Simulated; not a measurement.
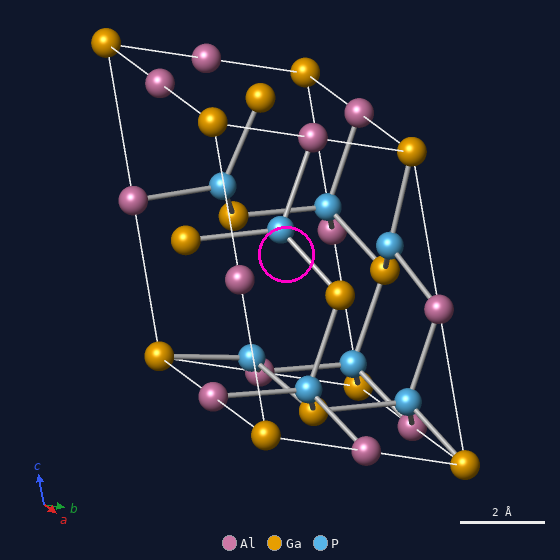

This ball-and-stick model is shown slightly off an axis. Lines trace the edges of the supercell. The host is AlGaP₂, in a cell of 16 sites, and the cell is neutral. A ring marks the defect's site.

Name the defect and give its surroundings.

Answer. An aluminium vacancy. Around the empty site lie four P at about 2.6 Å.

Method used: DFT PBE, scalar-relativistic, plane waves, PAW. It ran with a cutoff energy of 420 eV, a 1×1×1 k-point grid, Gaussian smearing of 0.01 eV, collinear spins.

Does the calculation give a net moment?

Answer. Yes, a net moment of 3.0 μB per cell in this solution.

The atoms were relaxed in the host's cell with the program, DFT PBE, scalar-relativistic, plane waves, PAW.

Timing: the PBE relaxation behind this (15 atoms in its input) took 22 s on 4 threads of Intel Xeon at 2.5 GHz (Skylake/Cascade Lake), with a peak memory of 0.58 GiB. The machine was shared, and the program was a development build.
